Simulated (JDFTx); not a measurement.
# Rb: 7 runs along one coordinate

System: Rb (I4/mmm, 1 atom in the cell).
Method: Kohn-Sham DFT of a periodic cell, PBE, PseudoDojo-SR-PBE-0.5-standard, no spin polarisation (JDFTx 1.7.0 (patched build)).

The 7 runs differ only in the geometry, by an even scaling of the cell at fixed fractional positions. The structure derives from a Materials Project entry.

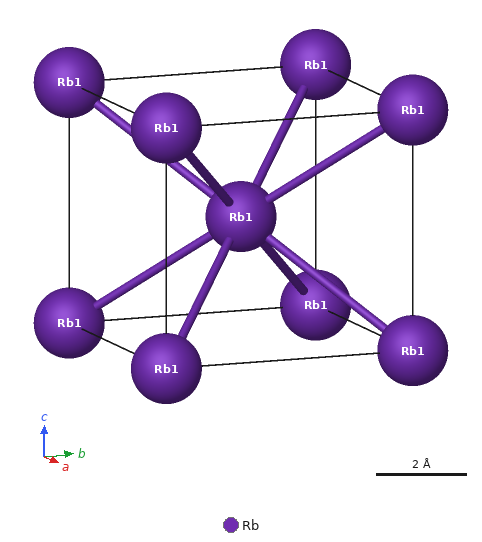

Figure 1. The structure of run 4 (ball-and-stick view of the cell 2 times as large as that of the calculation, set on its symmetry axes, seen slightly off an axis; atoms are numbered from 1 in the order of the input).

**Input of run 4**
```
lattice \
   -5.5832182502     5.5832182502     5.5832182502 \
    5.5832182502    -5.5832182502     5.5832182502 \
    5.1605495082     5.1605495082    -5.1605495082
coords-type Lattice
ion Rb     0.0000000000     0.0000000000     0.0000000000 1

ion-species pseudo/Rb.upf
elec-cutoff 23
elec-ex-corr gga-PBE
kpoint-folding 7 7 7
elec-smearing Fermi 0.0018374661
elec-n-bands 10
electronic-SCF nIterations 100 energyDiffThreshold 1e-08
electronic-minimize nIterations 30 energyDiffThreshold 1e-7
forces-output-coords Cartesian

dump-name run.$VAR
dump End Ecomponents EigStats BandEigs Kpoints Forces Stress
```

Command:
```bash
jdftx -c 1 -i Rb.in -o Rb.out
```

Run 3 differs from it as follows:
```diff
-   -5.5832182502     5.5832182502     5.5832182502 \
-    5.5832182502    -5.5832182502     5.5832182502 \
-    5.1605495082     5.1605495082    -5.1605495082
+   -5.5457458578     5.5457458578     5.5457458578 \
+    5.5457458578    -5.5457458578     5.5457458578 \
+    5.1259139043     5.1259139043    -5.1259139043
```

**Results, with one run withheld**

```csv
run,volume per atom (Å³),"free energy per atom, from the lowest run given (meV)",pressure (GPa)
1,89.631,0.12,0.02
2,91.538,0.00,−0.04
3,93.445,?,?
4,95.352,1.71,−0.14
5,97.259,3.42,−0.18
6,99.166,5.63,−0.22
7,101.073,8.29,−0.26
```

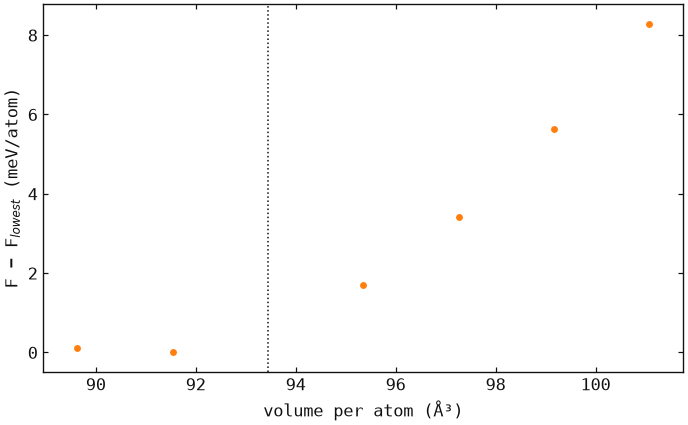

Figure 2. Free energy per atom of the runs given; the dotted line marks run 3.

Fit the runs given and predict run 3.

A cubic polynomial in V^(−2/3) (the Birch–Murnaghan form), fitted to the 6 runs given, misses them by under 0.01 meV per atom. With x = V^(−2/3) − 0.04785 Å⁻², it reads F = 1.8538 − 2351.5 x + 7.3354e+05 x² − 1.801e+06 x³ (meV per atom). At run 3 it gives 0.55 meV per atom, and the run itself gives 0.55. The slope of the fit gives a pressure −dF/dV of −0.07 GPa there, and the run prints −0.09 GPa. The fit has its minimum at 90.905 Å³ per atom, where V d²F/dV² gives 2.78 GPa. Cell shape and fractional positions are held, so this is the stiffness under even scaling; the relaxed bulk modulus wasn't computed.

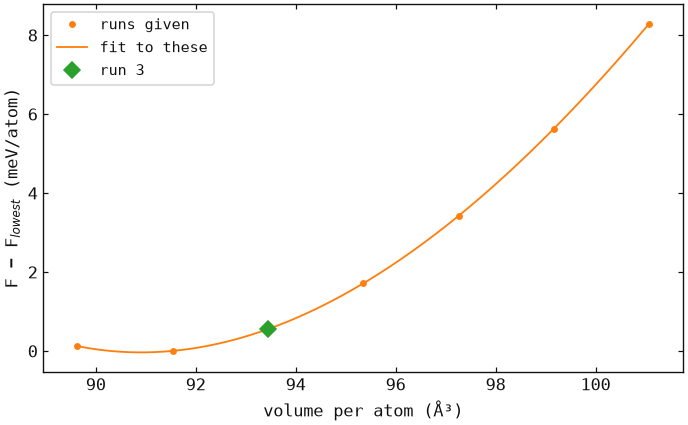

Figure 3. The fit and the withheld run.

**Some lines of the output (run 3)**
```
[...]
unit cell volume = 630.596
     Etot =      -24.2915952513836544
        F =      -24.2918508569694502
	HOMO-LUMO gap: +0.002218
	Optical gap  : +0.043707 at state 3 ( [ +0.000000 +0.000000 +0.428571 ] spin 0 )
```

Notes on the run: WARNING: large normalization error in atomic orbital 2s (integral: 0.975321).

Run times: 7 timed runs behind this (PBE equation of state) took 33 to 65 s of wall time each (median 62 s), on one thread of Arm Neoverse V2. The hosts were shared, so the times are rough.
